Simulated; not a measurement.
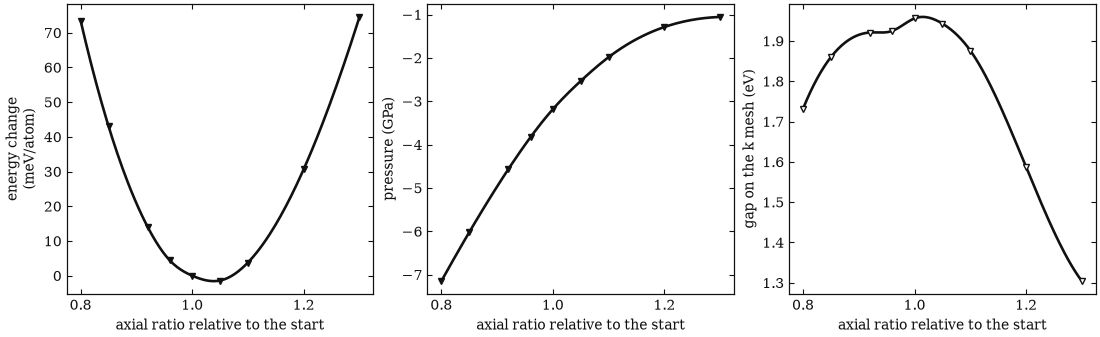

Computed with an electronic-structure code: deformation of a crystal at fixed volume, lengths along the axis scaled against those across it, fractional coordinates fixed, by plane-wave density functional theory with PAW datasets, free energies less that of the undisturbed cell, pressure positive in compression; scalar-relativistic. Level: r2SCAN, no spin polarisation.

```
       setting                              value
   wave cutoff                             300 eV
        k mesh                              6×4×4
   occupations                           Gaussian
smearing width                            0.05 eV
       k shift             (0, 0, 0) (mesh steps)
         start                           as given
          path                              axial
axis direction  (0, 0, 1) (Cartesian unit vector)
```

Starting cell:
```xyz
4
Lattice="3.3550 0.0000 0.0000 0.0000 5.6741 0.0000 0.0000 0.0000 4.2220" Properties=species:S:1:pos:R:3 pbc="T T T"
Sn    0.0000    1.3159    2.1665
Sn    1.6775    4.3582    0.0555
O     0.0000    5.0570    3.1110
O     1.6775    0.6171    1.0000
```

Energy change, pressure and gap on the k mesh against relative axial ratio for SnO, space group Pmn2_1 (No. 31).

The energy change is 73.49 meV/atom at relative axial ratio 0.80 and 74.56 meV/atom at 1.30; the lowest computed point is at relative axial ratio 1.05 (−1.40 meV/atom). The pressure rises from −7.147 GPa at relative axial ratio 0.80 to −1.055 GPa at 1.30. The gap on the k mesh stays open and runs from 1.732 eV at relative axial ratio 0.80 to 1.304 eV at 1.30, with its largest value, 1.956 eV, at 1.00.

Caveats: coarse k mesh; cutoff under the advised one; reference crystal is not relaxed; the atomic fractions, and in a volume scan the shape, are frozen while scaling, which makes layered, chain and framework solids too stiff.

Timing: 9 of the runs behind this (r2SCAN single point; inputs of 4 atoms) took 4.2 to 4.9 s of wall time each (median 4.4 s), on one thread of Intel Xeon Platinum 8488C (Sapphire Rapids). Launch command: `dft run input.yaml --threads 1 --pin off --max-ram 2560MiB --backend cpu --events-out ev --progress --plain --runs-dir out`. The hosts were shared, and the program was a development build.
